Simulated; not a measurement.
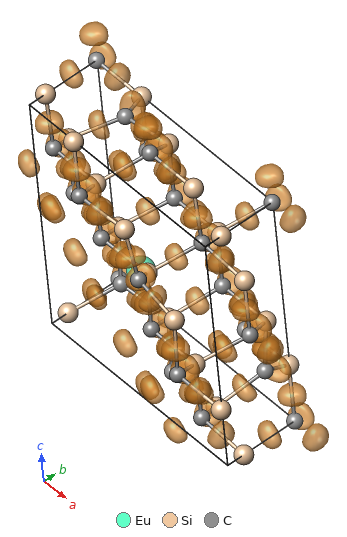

Figure. EuSi$_{15}$C$_{16}$ (cell with a defect). Isosurface of the electron localisation function at 0.85 (orange), seen slightly off an axis. Only the valence region is drawn (cores and ρ < 0.01 e/Å³ removed). Sticks mark near contacts.

Hubbard U of 6 eV on Eu f only; spin-polarised.

These are results of an electronic-structure code, DFT PBE+U, scalar-relativistic, plane waves, PAW, not measurements.

**Describe the localisation domains.**

The surface consists of 60 regions between bonded C–Si atoms, counted in one cell of 32 atoms. Regions shared between cells count once. Along the contacts the grid gives the following. Si–C (1.83 Å): the ELF peaks at about 0.90 between the atoms. Eu–C (2.24 Å): the ELF peaks at about 0.80 in the valence shell of C, 0.6 Å from its nucleus, and drops to about 0.30 between the two atoms; no localised pair shows between them.

Time and hardware: the PBE+U relaxation behind this (32 atoms in its input) took 22 s (wall time) on 8 threads of Arm Neoverse V1, with a peak memory of 1.1 GiB. The host was shared, so the time is rough. The program was a development build.
